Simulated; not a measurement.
System: zincblende CdTe, space group F-43m (No. 216), 2 atoms in the primitive cell. The cell is scaled uniformly. Level of theory: PBEsol, built-in PAW set, no spin polarisation, no spin-orbit coupling, 7×7×7 k mesh, 420 eV cutoff.

At 35.36 Å³/atom the lowest conduction level lies 0.55 eV (Γ) above the valence top at Γ.

Q: How does this level move from 33.25 Å³/atom to 36.06 Å³/atom?

A: Γ falls by 0.24 eV. A straight line against ln V has a slope of −2.9 eV at Γ.

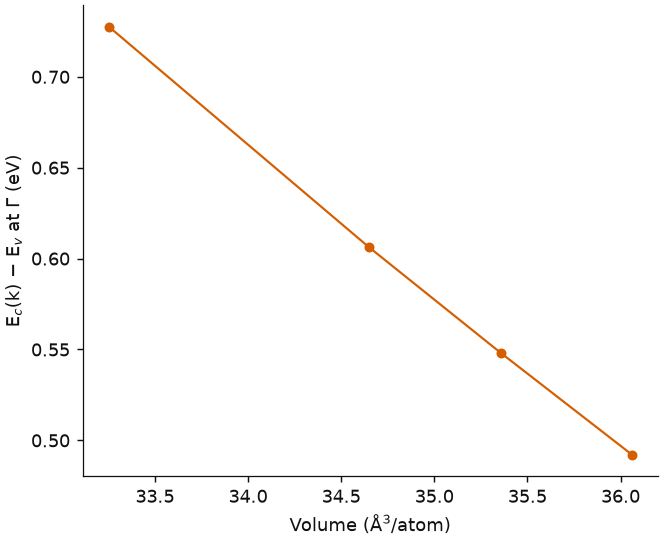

Lowest conduction level at Γ, counted from the valence-band top at Γ.

| volume | Γ (eV) | pressure (GPa) |
| --- | --- | --- |
| 33.25 Å³/atom | 0.73 | 1.2 |
| 34.65 Å³/atom | 0.61 | −0.6 |
| 35.36 Å³/atom | 0.55 | −1.3 |
| 36.06 Å³/atom | 0.49 | −2.0 |

The PAW data sets were made with another functional. Spin-orbit coupling is left out, which matters for Te. LDA, GGA and most meta-GGA functionals understate gaps. The cell is a database's computed one.

Time and hardware: 4 timed runs behind this (inputs of 2 atoms) took 4.2 to 21 s of wall time each, on one thread (processor not recorded). The program was a development build.
